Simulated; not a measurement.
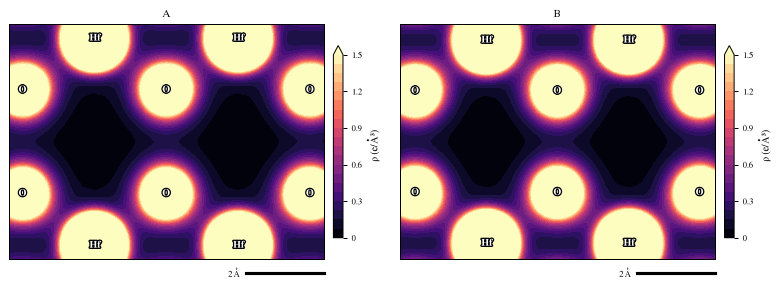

HfO2. The valence electron density of two cells that differ in size and shape, on the (011̄) plane of each (indices in the axes of the calculation cell), at one length scale and on one colour scale: A has 12.1 Å³ an atom and B 11.6.

Space group I4/mmm.

The calculation used an electronic-structure code, Kohn-Sham DFT of a periodic cell, PBE, built-in PAW.

The density is the valence pseudo-density of a PAW calculation; it isn't the true density close to the nuclei.

The larger cell:

```xyz
3
Lattice="0.0000 2.6598 2.5575 2.6598 0.0000 2.5575 2.6598 2.6598 0.0000" Properties=species:S:1:pos:R:3 pbc="T T T"
Hf    0.0000    0.0000    0.0000
O     3.9897    3.9897    3.8363
O     1.3299    1.3299    1.2788
```

The smaller cell: a = 3.653 Å, b = 3.653 Å, c = 3.689 Å, α = 59.67°, β = 59.67°, γ = 60.65°.

Question: What does the compression do to the bonding and the properties?

Answer: From the larger cell to the smaller, the shortest Hf–O contact goes from 2.27 to 2.24 Å, and the density at its midpoint from 0.47 to 0.51 e/Å³; the pressure goes from −18 to −11 GPa; the Kohn–Sham gap goes from 3.3 eV to 3.6 eV.

Timing: two timed runs behind this (PBE single point; inputs of 3 atoms) took 1.4 s of wall time each, on 2 threads of Arm Neoverse V1. Launch command: `dft run input.yaml --threads 2 --pin off --max-ram 5632MiB --backend cpu --events-out ev --progress --plain --runs-dir out`. The hosts were shared with other jobs. The program was a development build.
